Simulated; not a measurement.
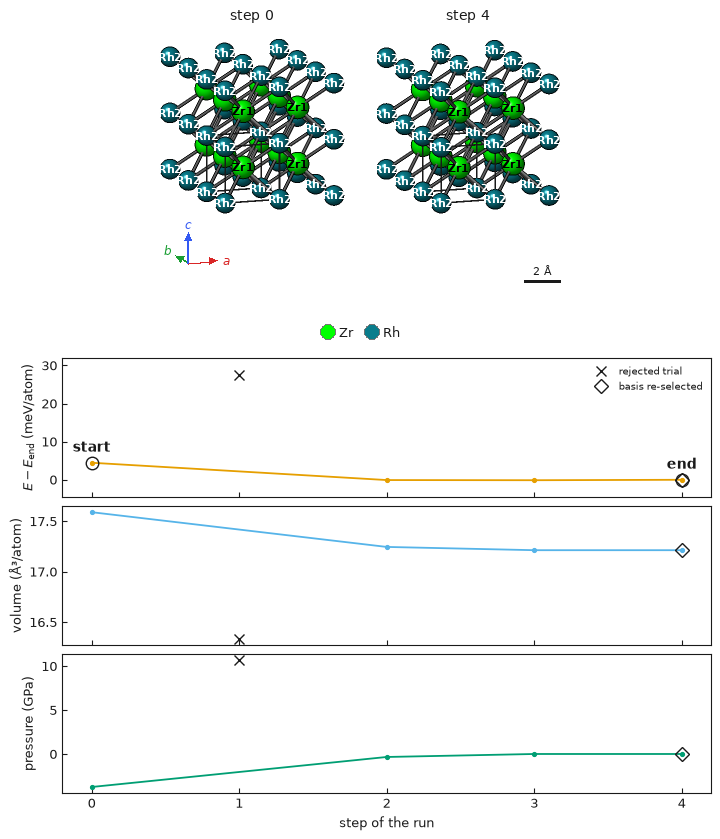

First and last geometry of a relaxation of a crystal of ZrRh (a generated structure, set up in Pm-3m), with the history of the run. A ball-and-stick model of the cell of the calculation, repeated 2 × 3 × 2 with one cell outlined, seen slightly off an axis.

Case: Y → Zr on all its sites, cell and atoms relaxed.

Level of theory: DFT PBEsol, scalar-relativistic, plane waves, PAW.

Input file:
```yaml
crystal:
  lattice:
    - [3.2766873813, 0.0, 0.0]
    - [0.0, 3.2766873813, 0.0]
    - [0.0, 0.0, 3.2766873813]
  atoms:
    - { symbol: Zr, position: [0.5, 0.5, 0.5] }
    - { symbol: Rh, position: [0.0, 0.0, 0.0] }
basis:
  ecutwfc: 420
kpoints:
  mp_grid: { grid: [12, 12, 12] }
hamiltonian:
  xc: pbesol
scf:
  occupations: { method: gaussian, width: 0.1 }
output:
  forces: true
  stress: true
  eigenvalues: true
relax:
  adjacent_minimum: "off"
  f_tol: 0.01
  max_steps: 60
  cell: { stress_tol: 0.1 }
```

Run as
```bash
dft run input.yaml --threads 1 --pin off --max-ram 2560MiB --backend cpu --events-out ev --progress --plain --runs-dir out
```

### Read the history and describe the run.

It converged. The energy falls by 4.5 meV per atom in 2 accepted moves (4 points after the start). All forces vanish by symmetry, so only the cell relaxes. Pressure: −3.74 GPa at the start and 0.01 GPa at the end. The line search rejected the trial step at point 1 of the run. The SCF was repeated once at an unchanged geometry on a basis and grid sized afresh for the cell, which shifted the energy by 0.1 meV per atom at most. No atom moves by more than 0.005 Å relative to the cell. The drawn cell changes as follows: a = b = c 3.277 → 3.253 Å (−0.7 %); the volume changes by −2.1 %. Among the contacts that change: Zr1–Zr1 3.277 → 3.253 Å, Zr1–Rh2 2.838 → 2.817 Å. The space group stays Pm-3m (No. 221). The run took 17 s on 1 thread of Arm Neoverse V1, with other jobs on the host, peak memory 0.35 GiB.

```csv
step,"E − E(0), meV/atom","pressure, GPa","volume, Å³/atom",note
0,0.00,-3.74,17.590,
1,23.13,10.67,16.335,rejected
2,-4.55,-0.33,17.246,
3,-4.59,0.01,17.214,
4,-4.47,0.01,17.214,"same geometry, new basis"
```
